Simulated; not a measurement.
System: MgO.

Space group Fm-3m; the calculation finds a residual pressure of about 4 GPa at this fixed cell.

The calculation's input:

```
crystal:
  lattice:
    - [0.0, 2.1085, 2.1085]
    - [2.1085, 0.0, 2.1085]
    - [2.1085, 2.1085, 0.0]
  atoms:
    - { symbol: Mg, position: [0.0, 0.0, 0.0] }
    - { symbol: O, position: [0.5, 0.5, 0.5] }
basis:
  ecutwfc: 420
  fft_grid_basis: typed
kpoints:
  mp_grid: { grid: [12, 12, 12] }
hamiltonian:
  xc: pbe
  pseudopotentials: { kind: paw }
scf:
  occupations: { method: gaussian, width: 0.05 }
output:
  forces: true
  stress: true
  eigenvalues: true
  bader: true
  write_density: true
  volumetric_format: npy
  elf: true
```

Run with:

```sh
dft run input.yaml --threads 1 --pin off --max-ram 3072MiB --backend cpu --events-out ev --progress --plain --runs-dir out
```

The picture shows the conventional cell (a = 4.22 Å, b = 4.22 Å, c = 4.22 Å, α = 90.00°, β = 90.00°, γ = 90.00°).

The calculation used an electronic-structure code, DFT PBE, scalar-relativistic, plane waves, PAW.

Question: What will a map of ρ − Σ ρ(atoms) show?

Answer: Mg–O (2.11 Å): Δρ is +0.03 e/Å³ at the midpoint (close to a masked core, so read it with care).
- Mg–Mg (2.98 Å): Δρ is −0.04 e/Å³ at the midpoint.
- Over the whole cell, outside the masked cores, the largest gain lies at the edge of the masked core of O, and the largest loss lies at the edge of the masked core of Mg.
- The rearranged charge, half the integral of |Δρ|, is about 0.25 e an atom.
- Bader charges: Mg +1.72 and O −1.72 e.

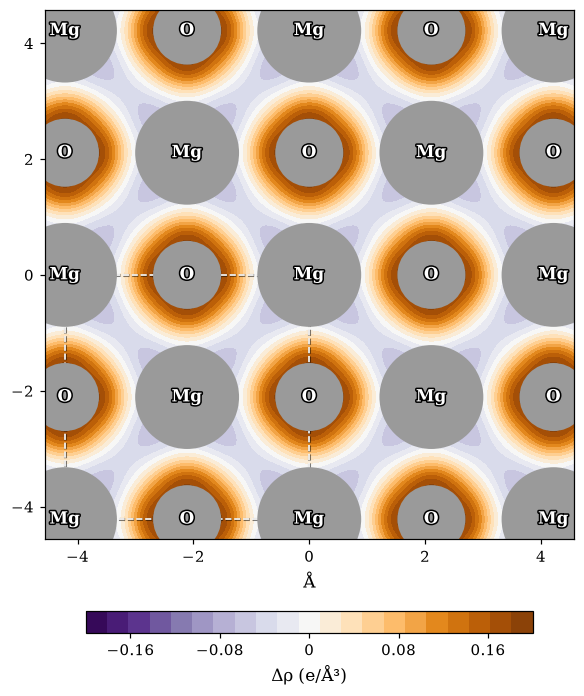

Computed deformation density: a map on the (001) plane of the conventional cell, with grey discs over the atomic cores.

Cores are masked to 0.9 Å (Mg) and 0.6 Å (O).

The plotted fields are those of the smooth pseudo-waves, so they aren't physical inside the PAW spheres.

Cost: the run behind this (2 atoms in its input) took 13 s of wall time on one thread of Arm Neoverse N1, with a peak memory of 0.27 GiB. The host was shared with other jobs. The program was a development build.
